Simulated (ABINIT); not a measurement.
# Optical-spectrum calculation, with input and output: InPd (part 1 of 2)

The run: optical-spectrum calculation of InPd (Pm-3m, 2 atoms in the cell). Method and program: Kohn-Sham DFT of a periodic cell, PBEsol, PseudoDojo NC SR PBEsol v0.4.1 standard, no spin polarisation (ABINIT 10.8.3).

The structure derives from a Materials Project entry.

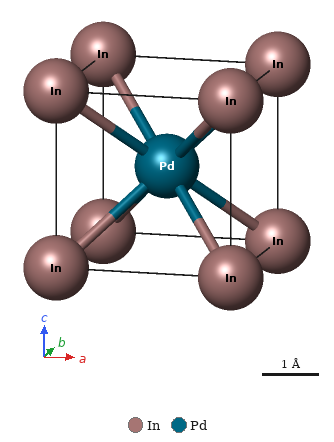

The structure (ball-and-stick view of the cell of the calculation, seen slightly off an axis). An atom can appear more than once, as a periodic image. Near neighbours in the periodic cell (some may lie outside the picture): In has 8 Pd at 2.82 Å; Pd has 8 In at 2.82 Å.

Input:
```
# Datasets
ndtset 3

# Pseudopotentials
pp_dirpath "./"
pseudos "In.upf, Pd.upf"

# Structure
acell 3.25125752 3.25125752 3.25125752 Angstrom
rprim
     1.0000000000     0.0000000000     0.0000000000
     0.0000000000     1.0000000000     0.0000000000
     0.0000000000     0.0000000000     1.0000000000
ntypat 2
znucl 49 46
natom 2
typat 1 2
chkprim 0
chksymtnons 0
tolsym 1.0e-6
xred
            0.0            0.0            0.0
            1/2            1/2            1/2

# Plane-wave basis
ecut 41.0
ecutsm 0.5

# k points
ngkpt 12 12 12
nshiftk 1
shiftk 0.5 0.5 0.5
istwfk *1

# Exchange and correlation
ixc -116133

# Bands and occupations
occopt 3
tsmear 0.136 eV

# SCF cycle
nstep 80

# Output
iomode 3
prteig 0
prtebands 0

# Dataset 1: ground state
nband1 20
tolvrs1 1.0e-12
prtden1 1
prtwf1 0
kptopt1 1

# Dataset 2: empty bands at fixed density
iscf2 -3
getden2 1
nband2 28
nbdbuf2 4
tolwfr2 1.0e-12
nstep2 120
prtden2 0
kptopt2 1

# Dataset 3: wave functions and velocity matrix elements in the full zone
optdriver3 8
wfk_task3 "wfk_optics_fullbz"
getwfk3 2
nband3 24
kptopt3 1
prtevk3 1
inclvkb3 2
```

File optic.abi:
```
&FILES
 ddkfile_1 = 'runo_DS3_1_EVK.nc',
 ddkfile_2 = 'runo_DS3_2_EVK.nc',
 ddkfile_3 = 'runo_DS3_3_EVK.nc',
 wfkfile = 'runo_DS3_WFK.nc'
/
&PARAMETERS
 broadening = 0.001837,
 domega = 0.002,
 maxomega = 0.8,
 scissor = 0.000000,
 tolerance = 0.002
/
&COMPUTATIONS
 num_lin_comp = 1,
 lin_comp = 11,
 num_nonlin_comp = 0
/
```

Launch command:
```bash
abinit run.abi > log 2>&1
optic optic.abi > optic.log 2>&1
```

Output:
```
.Version 10.8.3 of ABINIT
 DATASET    1 : space group Pm -3 m (#221); Bravais cP (primitive cubic)
================================================================================
 Values of the parameters that define the memory need for DATASET  1.
     intxc =       0    ionmov =       0      iscf =       7    lmnmax =       6
     lnmax =       6     mgfft =      36  mpssoang =       3    mqgrid =    3001
     natom =       2  nloc_mem =       1    nspden =       1   nspinor =       1
    nsppol =       1      nsym =      48    n1xccc =    2501    ntypat =       2
    occopt =       3   xclevel =       2
       mpw =        2933          nfft =       46656          nkpt =          56
================================================================================
================================================================================

 DATASET    2 : space group Pm -3 m (#221); Bravais cP (primitive cubic)
================================================================================
 Values of the parameters that define the memory need for DATASET  2.
     intxc =       0    ionmov =       0      iscf =      -3    lmnmax =       6
     lnmax =       6     mgfft =      36  mpssoang =       3    mqgrid =    3001
     natom =       2  nloc_mem =       1    nspden =       1   nspinor =       1
    nsppol =       1      nsym =      48    n1xccc =    2501    ntypat =       2
    occopt =       3   xclevel =       2
       mpw =        2933          nfft =       46656          nkpt =          56
================================================================================
================================================================================

 DATASET    3 : space group Pm -3 m (#221); Bravais cP (primitive cubic)
================================================================================
 Values of the parameters that define the memory need for DATASET  3.
     intxc =       0    ionmov =       0      iscf =       7    lmnmax =       6
     lnmax =       6     mgfft =      36  mpssoang =       3    mqgrid =    3001
     natom =       2  nloc_mem =       1    nspden =       1   nspinor =       1
    nsppol =       1      nsym =      48    n1xccc =    2501    ntypat =       2
    occopt =       3   xclevel =       2
       mpw =        2933          nfft =       46656          nkpt =          56
================================================================================
================================================================================

--------------------------------------------------------------------------------
------------- Echo of variables that govern the present computation ------------
--------------------------------------------------------------------------------
 -outvars: echo values of preprocessed input variables --------
            acell      6.1439862776E+00  6.1439862776E+00  6.1439862776E+00 Bohr
              amu      1.14820000E+02  1.06420000E+02
          chkprim           0
      chksymtnons           0
             ecut      4.10000000E+01 Hartree
           ecutsm      5.00000000E-01 Hartree
           getden1          0
           getden2          1
           getden3          0
           getwfk1          0
           getwfk2          0
           getwfk3          2
             iscf1          7
             iscf2         -3
             iscf3          7
              ixc     -116133
           jdtset        1    2    3
                       outvar_i_n : Printing only first  50 k-points.
         kptrlatt       12    0    0      0   12    0      0    0   12
          kptrlen      7.37278353E+01
            natom           2
            nband1         20
            nband2         28
            nband3         24
           nbdbuf1          0
           nbdbuf2          4
           nbdbuf3          0
           ndtset           3
            ngfft          36      36      36
             nkpt          56
            nstep1         80
            nstep2        120
            nstep3         80
             nsym          48
           ntypat           2
                       prtocc : prtvol=0, do not print more k-points.
                       prtocc : prtvol=0, do not print more k-points.
                       prtocc : prtvol=0, do not print more k-points.
           occopt           3
        optdriver1          0
        optdriver2          0
        optdriver3          8
           prtden1          1
           prtden2          0
           prtden3          1
        prtebands           0
           prteig           0
           prtevk1          0
           prtevk2          0
           prtevk3          1
            prtwf1          0
            prtwf2          1
            prtwf3          1
           shiftk      5.00000000E-01  5.00000000E-01  5.00000000E-01
          spgroup         221
           tolsym      1.00000000E-06
           tolvrs1     1.00000000E-12
           tolvrs2     0.00000000E+00
           tolvrs3     0.00000000E+00
           tolwfr1     0.00000000E+00
           tolwfr2     1.00000000E-12
           tolwfr3     0.00000000E+00
           tsmear      4.99790782E-03 Hartree
            typat      1  2
         wfk_task1          0
         wfk_task2          0
         wfk_task3          7
                       outvars : Printing only first  50 k-points.
           xangst      0.0000000000E+00  0.0000000000E+00  0.0000000000E+00
                       1.6256287600E+00  1.6256287600E+00  1.6256287600E+00
            xcart      0.0000000000E+00  0.0000000000E+00  0.0000000000E+00
                       3.0719931388E+00  3.0719931388E+00  3.0719931388E+00
             xred      0.0000000000E+00  0.0000000000E+00  0.0000000000E+00
                       5.0000000000E-01  5.0000000000E-01  5.0000000000E-01
            znucl       49.00000   46.00000

================================================================================

 chkinp: Checking input parameters for consistency, jdtset=   1.

 chkinp: Checking input parameters for consistency, jdtset=   2.

 chkinp: Checking input parameters for consistency, jdtset=   3.

================================================================================
== DATASET  1 ==================================================================

--- !DatasetInfo
iteration_state: {dtset: 1, }
dimensions: {natom: 2, nkpt: 56, mband: 20, nsppol: 1, nspinor: 1, nspden: 1, mpw: 2933, }
cutoff_energies: {ecut:  41.0, pawecutdg:  -1.0, }
electrons: {nelect:   3.10000000E+01, charge:   0.00000000E+00, occopt:   3.00000000E+00, tsmear:   4.99790782E-03, }
meta: {optdriver: 0, ionmov: 0, optcell: 0, iscf: 7, paral_kgb: 0, }
...

 Real(R)+Recip(G) space primitive vectors, cartesian coordinates (Bohr,Bohr^-1):
 R(1)=  6.1439863  0.0000000  0.0000000  G(1)=  0.1627608  0.0000000  0.0000000
 R(2)=  0.0000000  6.1439863  0.0000000  G(2)=  0.0000000  0.1627608  0.0000000
 R(3)=  0.0000000  0.0000000  6.1439863  G(3)=  0.0000000  0.0000000  0.1627608
 Unit cell volume ucvol=  2.3192668E+02 bohr^3
 Angles (23,13,12)=  9.00000000E+01  9.00000000E+01  9.00000000E+01 degrees

 getcut: wavevector=  0.0000  0.0000  0.0000  ngfft=  36  36  36
         ecut(hartree)=     41.000   => boxcut(ratio)=   2.03280

--- Pseudopotential description ------------------------------------------------
- pspini: atom type   1  psp file is ./In.upf
  49.00000  13.00000  180301                  znucl, zion, pspdat
12 -116133 2 -1 1940                          pspcod,pspxc,lmax,lloc,mmax
     nproj     2     2     2

- pspini: atom type   2  psp file is ./Pd.upf
  46.00000  18.00000  180301                  znucl, zion, pspdat
12 -116133 2 -1 1238                          pspcod,pspxc,lmax,lloc,mmax
     nproj     2     2     2

   1.59192604E+03                                ecore*ucvol(ha*bohr**3)
--------------------------------------------------------------------------------

================================================================================

--- !BeginCycle
iteration_state: {dtset: 1, }
solver: {iscf: 7, nstep: 80, nline: 4, wfoptalg: 0, }
tolerances: {tolvrs: 1.00E-12, }
...

     iter   Etot(hartree)      deltaE(h)  residm     vres2
 ETOT  1  -200.28584984685    -2.003E+02 5.427E-01 1.788E+03
 ETOT  2  -200.21428340542     7.157E-02 8.149E-02 4.383E+03
 ETOT  3  -201.14915930642    -9.349E-01 2.016E-02 2.417E+02
 ETOT  4  -201.18532331913    -3.616E-02 1.226E-02 6.525E+01
 ETOT  5  -201.19848248625    -1.316E-02 9.124E-03 1.372E+00
 ETOT  6  -201.19869733932    -2.149E-04 5.987E-03 1.870E-01
 ETOT  7  -201.19873376848    -3.643E-05 2.367E-03 3.859E-04
 ETOT  8  -201.19873386563    -9.716E-08 1.512E-03 1.353E-05
 ETOT  9  -201.19873386887    -3.241E-09 2.431E-03 7.901E-07
 ETOT 10  -201.19873386906    -1.879E-10 1.025E-03 1.423E-09
 ETOT 11  -201.19873386905     8.470E-12 2.117E-03 1.150E-12
 ETOT 12  -201.19873386906    -8.384E-12 1.339E-03 1.254E-12
 ETOT 13  -201.19873386906     3.354E-12 1.901E-03 9.576E-15

 At SCF step   13       vres2   =  9.58E-15 < tolvrs=  1.00E-12 =>converged.

 Cartesian components of stress tensor (hartree/bohr^3)
  sigma(1 1)=  4.25573543E-06  sigma(3 2)=  0.00000000E+00
  sigma(2 2)=  4.25573543E-06  sigma(3 1)=  0.00000000E+00
  sigma(3 3)=  4.25573543E-06  sigma(2 1)=  0.00000000E+00
```
